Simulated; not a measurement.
System: ZnAg, space group Pm-3m (No. 221).

Structure:
```xyz
2
Lattice="3.1560 0.0000 0.0000 0.0000 3.1560 0.0000 0.0000 0.0000 3.1560" Properties=species:S:1:pos:R:3 pbc="T T T"
Zn    1.5780    1.5780    1.5780
Ag    0.0000    0.0000    0.0000
```

Method: deformation of a crystal at fixed volume, lengths along the axis scaled against those across it, fractional coordinates fixed, by plane-wave density functional theory with PAW datasets, free energies less that of the undisturbed cell, pressure positive in compression; scalar-relativistic. Level: r2SCAN, no spin polarisation.

| setting | value |
| --- | --- |
| wave cutoff | 500 eV |
| k mesh | 16×16×16 |
| occupations | Gaussian |
| smearing width | 0.15 eV |
| k shift | (0, 0, 0) (mesh steps) |
| start | as given |
| path | trigonal |
| axis direction | (0.5774, 0.5774, 0.5774) (Cartesian unit vector) |

What does the calculation give for the energy change and pressure against relative axial ratio? The relative axial ratio takes the values 0.50, 0.60, 0.71, 0.85, 0.93, 1.00, 1.08, 1.20, 1.41, 1.70, 2.00.

The energy change is 6714 meV/atom at relative axial ratio 0.50 and 402 meV/atom at 2.00; the lowest computed point is at relative axial ratio 1.00 (0 meV/atom), in a single well. The pressure goes from 167 GPa at relative axial ratio 0.50 to 15 GPa at 2.00, not monotonically, with a low of −2 GPa at 1.00, and changes sign near 0.92 and 1.12.

| axial ratio relative to the start | energy change (meV/atom) | pressure (GPa) |
| --- | --- | --- |
| 0.50 | 6714 | 167 |
| 0.60 | 2545 | 73 |
| 0.71 | 855 | 26 |
| 0.85 | 140 | 3 |
| 0.93 | 23 | −1 |
| 1.00 | 0 | −2 |
| 1.08 | 19 | −1 |
| 1.20 | 90 | 2 |
| 1.41 | 223 | 7 |
| 1.70 | 361 | 13 |
| 2.00 | 402 | 15 |

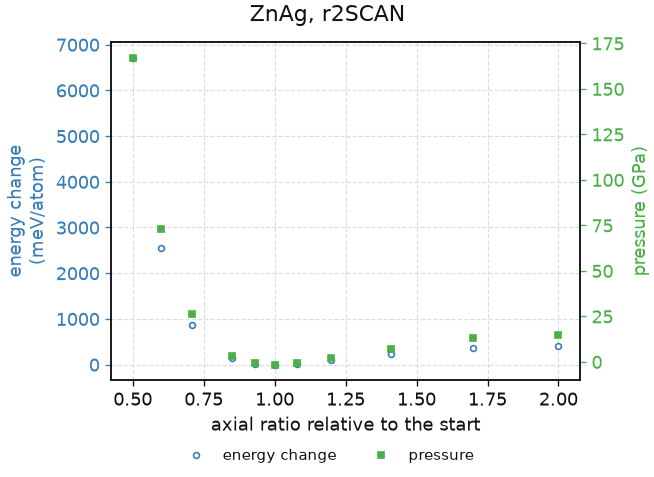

Keep in mind: atoms far too close at some points of the scan; reference crystal is not relaxed.

Cost: 11 of the runs behind this (r2SCAN single point; inputs of 2 atoms) took 11 to 47 s of wall time each (median 31 s), on one thread of Arm Neoverse V1 or Arm Neoverse V2. Launch command: `dft run input.yaml --threads 1 --pin off --max-ram 2560MiB --backend cpu --events-out ev --progress --plain --runs-dir out`. The hosts were shared, and the program was a development build.
